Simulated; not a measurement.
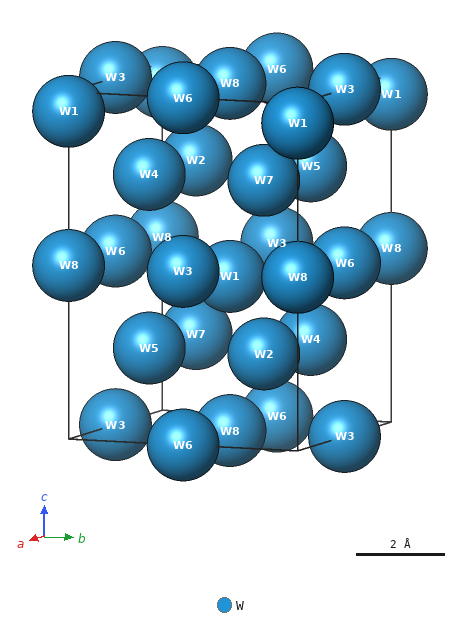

The structure (spheres-only view of the cell 2 times as large as that of the calculation, set on its symmetry axes, seen slightly off an axis; atoms are numbered from 1 in the order of the input). An atom can appear more than once, as a periodic image.

**What a change does: single-point calculation on W**

System: W (8 atoms in the cell).
Method of run A: DFT r2SCAN, scalar-relativistic, plane waves, PAW, no spin polarisation.

The structure derives from an entry of the Crystallography Open Database. Text and figures count atoms from 1; the logs count them from 0 in places.

## The input, run A
```yaml
crystal:
  lattice:
    - [0.0, 4.0171526489, 4.0171526489]
    - [4.0171526489, 0.0, 4.0171526489]
    - [4.0171526489, 4.0171526489, 0.0]
  atoms:
    - { symbol: W, position: [-0.0560098208, 0.0560098208, -0.0560098208] }
    - { symbol: W, position: [0.0, 0.0, 0.5] }
    - { symbol: W, position: [0.0, 0.5, 0.0] }
    - { symbol: W, position: [0.0, 0.5, 0.5] }
    - { symbol: W, position: [0.5, 0.0, 0.0] }
    - { symbol: W, position: [0.5, 0.0, 0.5] }
    - { symbol: W, position: [0.5, 0.5, 0.0] }
    - { symbol: W, position: [0.5, 0.5, 0.5] }
basis:
  ecutwfc: 500
kpoints:
  mp_grid: { grid: [14, 14, 14] }
hamiltonian:
  xc: r2scan
scf:
  occupations: { method: gaussian, width: 0.15 }
output:
  forces: true
  stress: true
  eigenvalues: true
```

Launched with:
```bash
dft run input.yaml --threads 2 --pin off --max-ram 5120MiB --backend cpu --events-out ev --progress --plain --runs-dir out
```

Hardware: 2 threads of Oxide Virtual Turin-like (Zen 5), 32 GiB of memory available, shared host.

## Output, shortened to warnings, some set-up lines, iterations and results (run A)
```
Basis set: ecut = 500 eV, 3287 PW (Γ), exchange–correlation on 180×180×180 points (64 copies of the dense FFT grid, shifted against one another)
Symmetry: 8 space group operations
k-points: 244 of 2744 (time reversal used)
Initial density: superposition of atomic densities (neutral atoms: chi_scale 0, normalization atom), corrected by the library's trained network
[...]
SCF iter   1: F=—  HF=-83172.923650 eV  |F-HF|=—  |Δ(HF+E_count)|=         —  Δρ=9.59e-3  dr2=1.40e-1  dr2_τ=3.89e-1  ethr=1.77e-3  ⟨swp⟩=4.7  Hψ=61876  notcnv=0
SCF iter   2: F=—  HF=-83173.033869 eV  |F-HF|=—  |Δ(HF+E_count)|=   1.10e-1  Δρ=5.64e-3  dr2=3.03e-2  dr2_τ=3.48e-3  ethr=1.25e-4  ⟨swp⟩=2.5  Hψ=24217  notcnv=0
SCF iter   3: F=—  HF=-83173.035741 eV  |F-HF|=—  |Δ(HF+E_count)|=   1.87e-3  Δρ=1.97e-3  dr2=9.13e-3  dr2_τ=1.69e-3  ethr=2.70e-5  ⟨swp⟩=2.0  Hψ=21756  notcnv=0
SCF iter   4: F=—  HF=-83173.035467 eV  |F-HF|=—  |Δ(HF+E_count)|=   2.73e-4  Δρ=4.47e-4  dr2=2.35e-4  dr2_τ=1.63e-5  ethr=8.15e-6  ⟨swp⟩=2.0  Hψ=21258  notcnv=0
SCF iter   5: F=—  HF=-83173.035496 eV  |F-HF|=—  |Δ(HF+E_count)|=   2.87e-5  Δρ=1.33e-4  dr2=4.42e-5  dr2_τ=8.20e-6  ethr=2.09e-7  ⟨swp⟩=2.0  Hψ=21811  notcnv=0
SCF iter   6: F=—  HF=-83173.035671 eV  |F-HF|=—  |Δ(HF+E_count)|=   1.74e-4  Δρ=6.02e-5  dr2=1.06e-5  dr2_τ=1.88e-6  ethr=3.95e-8  ⟨swp⟩=2.0  Hψ=21797  notcnv=0
SCF iter   7: F=—  HF=-83173.035670 eV  |F-HF|=—  |Δ(HF+E_count)|=   8.61e-7  Δρ=1.53e-5  dr2=3.25e-7  dr2_τ=2.80e-8  ethr=9.42e-9  ⟨swp⟩=2.0  Hψ=20563  notcnv=0
SCF iter   8: F=-83173.035670 eV  HF=-83173.035670 eV  |F-HF|=1.20e-8  |Δ(HF+E_count)|=   8.01e-8  Δρ=4.53e-6  dr2=3.94e-8  dr2_τ=2.63e-9  ethr=8.93e-11  ⟨swp⟩=11.2  Hψ=62898 …
SCF 1 converged in 8 iterations: F = -83173.035670 eV  dr2 = 3.94e-8
SCF converged after 8 iterations
Free energy (F): -83173.035670 eV
Harris-Foulkes:  -83173.035670 eV  (|F-HF|=1.20e-8)
Internal energy: -83172.960787 eV  (E = F + TS)
E sigma→0 (E₀):  -83172.998228 eV
Entropy (-TS):   -0.074883 eV (-9.360 meV/atom)
Fermi energy:    21.512991 eV
--- Per-component energies (eV) ---
  E_band       = -816.985241
  E_kinetic    = 3609.200170
  E_local      = -5063.405454  (includes V_loc(G=0)·N_el)
  E_nonlocal   = 14.731277
  E_hartree    = 1829.833220
  E_xc         = -1991.068832
  E_vxc        = -2078.362682  (∫ρ·V_xc dr)
  E_paw        = -68746.586722  (= ΣΔE_a)
  E_vpaw       = -1066.718927  (= ΣTr[D̂ρ^β])
  E_aug_tail   = -0.000377  (compensation charges beyond the density's cutoff)
  E_vtau       = 107.906082  (kinetic-family band-sum trace: ∫τ·v_τ [+ j·A + Jᵃ·Aᵃ] dr)
  E_ewald      = -12820.960477
  E_core_change = -4.703590  (= ΣΔE_core)
  E_smearing   = -0.074883  (= −TS)
  E_closure    = 0.000000  (closes the sum)
  Σ components = -83173.035670   (vs F -83173.035670, Δ=0.00e0)
--- Forces (eV/Å), atoms counted from 1 ---
  atom   1  W      0.00000000     3.53190723     0.00000000
  atom   2  W     -2.38262398    -1.35053639     0.00000000
  atom   3  W      0.00000000     0.86916711     0.00000000
  atom   4  W     -0.00000000    -1.35053639     2.38262398
  atom   5  W     -0.00000000    -1.35053639    -2.38262398
  atom   6  W     -0.00000000     0.86916711    -0.00000000
  atom   7  W      2.38262398    -1.35053639    -0.00000000
  atom   8  W      0.00000000     0.13199887     0.00000000
  max |Σ_I F_I| component: 9.48e-5 eV/Å
--- Stress (GPa, compression-positive) ---
       10.343378       0.000000       0.000000
        0.000000      -3.950419       0.000000
        0.000000       0.000000      10.343378
  P = ⅓ Tr σ = 5.5788 GPa (55.788 kbar)
```

Run B used a changed input.

## The two runs side by side

```tsv
quantity	run A	run B
outcome	converged	converged
free energy per atom (eV)	−10396.6295	−10396.6873
energy per atom, smearing taken to zero (eV)	−10396.6248	−10396.6817
gap on the mesh (eV)	0.00	0.00
pressure (GPa)	5.58	2.89
largest force (eV/Å)	3.532	2.823
SCF iterations	8	8
irreducible k-points	244	428
plane waves at Γ	3287	3287
wall time (shared host)	82 s	2.2 min
```

Which change of the input explains these differences?

The change (lines with − go, lines with + come):
```diff
-    - { symbol: W, position: [-0.0560098208, 0.0560098208, -0.0560098208] }
+    - { symbol: W, position: [-0.0560098208, 0.0, 0.0] }
```

With the same functional and potentials, run B lies 57.8 meV per atom lower. The pressure goes from 5.58 to 2.89 GPa. The largest force goes from 3.532 to 2.823 eV/Å. The number of SCF iterations is the same. The irreducible k-points go from 244 to 428. On the same kind of shared host run B took about 1.6 times as long.

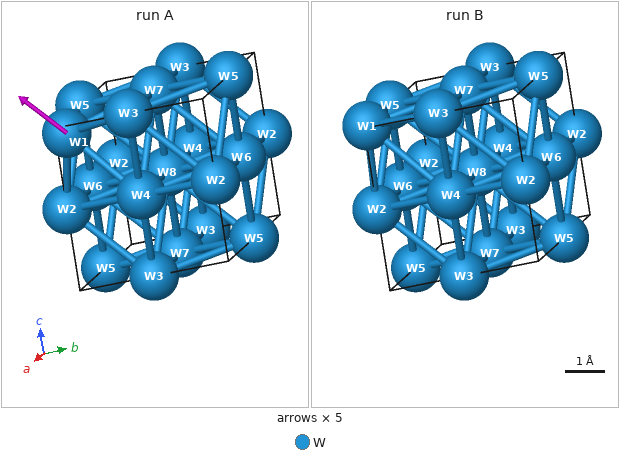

The two input geometries at one scale (ball-and-stick view of the cell of the calculation, seen slightly off an axis). The pink arrows on the first give the shifts of the atoms relative to the cell, magnified 5 times. The largest move is that of W1, 0.32 Å. The lattice vectors keep their values. Among the contacts that change: W1–W4 3.175 → 2.858 Å, W1–W3 2.876 → 2.696 Å, W1–W2 3.175 → 3.012 Å, W1–W5 2.542 → 2.522 Å.

## Output, shortened to warnings, some set-up lines, iterations and results (run B)
```
Basis set: ecut = 500 eV, 3287 PW (Γ), exchange–correlation on 180×180×180 points (64 copies of the dense FFT grid, shifted against one another)
Symmetry: 4 space group operations
k-points: 428 of 2744 (time reversal used)
Initial density: superposition of atomic densities (neutral atoms: chi_scale 0, normalization atom), corrected by the library's trained network
[...]
SCF iter   1: F=—  HF=-83173.383680 eV  |F-HF|=—  |Δ(HF+E_count)|=         —  Δρ=8.43e-3  dr2=6.68e-2  dr2_τ=3.72e-1  ethr=1.77e-3  ⟨swp⟩=4.6  Hψ=108143  notcnv=0
SCF iter   2: F=—  HF=-83173.494629 eV  |F-HF|=—  |Δ(HF+E_count)|=   1.11e-1  Δρ=5.18e-3  dr2=1.84e-2  dr2_τ=1.81e-3  ethr=5.96e-5  ⟨swp⟩=2.0  Hψ=43560  notcnv=0
SCF iter   3: F=—  HF=-83173.498015 eV  |F-HF|=—  |Δ(HF+E_count)|=   3.39e-3  Δρ=1.38e-3  dr2=4.53e-3  dr2_τ=1.00e-3  ethr=1.64e-5  ⟨swp⟩=2.0  Hψ=38240  notcnv=0
SCF iter   4: F=—  HF=-83173.497915 eV  |F-HF|=—  |Δ(HF+E_count)|=   1.00e-4  Δρ=3.63e-4  dr2=1.27e-4  dr2_τ=1.52e-5  ethr=4.05e-6  ⟨swp⟩=2.0  Hψ=37120  notcnv=0
SCF iter   5: F=—  HF=-83173.497943 eV  |F-HF|=—  |Δ(HF+E_count)|=   2.78e-5  Δρ=9.91e-5  dr2=1.51e-5  dr2_τ=2.23e-6  ethr=1.13e-7  ⟨swp⟩=2.0  Hψ=38256  notcnv=0
SCF iter   6: F=—  HF=-83173.498122 eV  |F-HF|=—  |Δ(HF+E_count)|=   1.79e-4  Δρ=2.86e-5  dr2=2.13e-6  dr2_τ=3.74e-7  ethr=1.34e-8  ⟨swp⟩=2.0  Hψ=38413  notcnv=0
SCF iter   7: F=—  HF=-83173.498122 eV  |F-HF|=—  |Δ(HF+E_count)|=   1.12e-7  Δρ=1.23e-5  dr2=3.08e-7  dr2_τ=6.07e-8  ethr=1.90e-9  ⟨swp⟩=2.0  Hψ=38229  notcnv=0
SCF iter   8: F=-83173.498122 eV  HF=-83173.498122 eV  |F-HF|=1.12e-8  |Δ(HF+E_count)|=   8.02e-9  Δρ=3.68e-6  dr2=2.27e-8  dr2_τ=1.16e-9  ethr=8.93e-11  ⟨swp⟩=9.8  Hψ=104442 …
SCF 1 converged in 8 iterations: F = -83173.498122 eV  dr2 = 2.27e-8
SCF converged after 8 iterations
Free energy (F): -83173.498122 eV
Harris-Foulkes:  -83173.498122 eV  (|F-HF|=1.12e-8)
Internal energy: -83173.409554 eV  (E = F + TS)
E sigma→0 (E₀):  -83173.453838 eV
Entropy (-TS):   -0.088568 eV (-11.071 meV/atom)
Fermi energy:    21.483059 eV
--- Per-component energies (eV) ---
  E_band       = -817.192446
  E_kinetic    = 3605.840454
  E_local      = -4997.407708  (includes V_loc(G=0)·N_el)
  E_nonlocal   = 13.183991
  E_hartree    = 1798.314101
  E_xc         = -1990.316951
  E_vxc        = -2077.171106  (∫ρ·V_xc dr)
  E_paw        = -68745.945912  (= ΣΔE_a)
  E_vpaw       = -1066.022431  (= ΣTr[D̂ρ^β])
  E_aug_tail   = -0.000386  (compensation charges beyond the density's cutoff)
  E_vtau       = 107.755331  (kinetic-family band-sum trace: ∫τ·v_τ [+ j·A + Jᵃ·Aᵃ] dr)
  E_ewald      = -12852.373552
  E_core_change = -4.703590  (= ΣΔE_core)
  E_smearing   = -0.088568  (= −TS)
  E_closure    = 0.000000  (closes the sum)
  Σ components = -83173.498122   (vs F -83173.498122, Δ=0.00e0)
--- Forces (eV/Å), atoms counted from 1 ---
  atom   1  W      0.00000000     1.66413775     1.66413775
  atom   2  W     -1.17681069    -0.64580065     0.61192513
  atom   3  W     -1.17681069     0.61192513    -0.64580065
  atom   4  W      0.00000000     0.42005412     0.42005412
  atom   5  W      0.00000000    -1.99592499    -1.99592499
  atom   6  W      1.17681069     0.61192513    -0.64580065
  atom   7  W      1.17681069    -0.64580065     0.61192513
  atom   8  W      0.00000000    -0.02048230    -0.02048230
  max |Σ_I F_I| component: 3.35e-5 eV/Å
--- Stress (GPa, compression-positive) ---
        5.820597      -0.000000       0.000000
       -0.000000       1.420878      -4.521609
        0.000000      -4.521609       1.420878
  P = ⅓ Tr σ = 2.8875 GPa (28.875 kbar)
```

For both runs: Spin–orbit coupling is left out, which matters for W.
